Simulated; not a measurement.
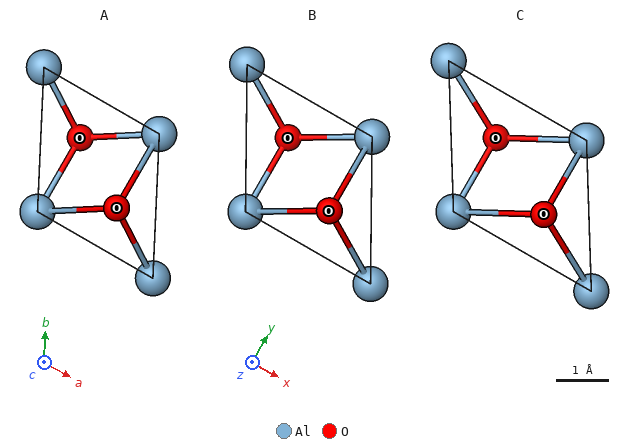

Frames of a one-coordinate scan of a crystal of Al$_{2}$O$_{3}$ (P-6m2). x, y and z are the Cartesian axes of the input. Style: ball-and-stick. Shown: the cell of the calculation, repeated 1 × 1 × 1 with one cell outlined, along the c axis.

These are results of an electronic-structure code, DFT r2SCAN, scalar-relativistic, plane waves, PAW, not measurements. Set-up: plane-wave cutoff 500 eV; k-point mesh 12 × 12 × 4; occupations gaussian; smearing width 0.05 eV; no spin polarisation. Energies (free energies at the smearing named) are counted from the cell as listed in its source, which wasn't relaxed.

Which coordinate changes from frame to frame?

The cell is strained along x alone, with the atoms kept at their fractional coordinates. In the frames the strain is −0.10 (A), −0.025 (B), 0.075 (C). Their energies are 146.0 meV/atom, −1.1 meV/atom, 103.6 meV/atom.

Limits of the set-up: layers or molecules are held without a dispersion correction, so any spacing between them is unreliable.

Time and hardware: 10 of the runs behind this (r2SCAN single point; inputs of 5 atoms) took 13 to 20 s of wall time each (median 15 s), on one thread of Intel Xeon 6975P-C (Granite Rapids) or virtual AMD Turin (Zen 5). The hosts were shared, so the times are rough. The program was a development build.
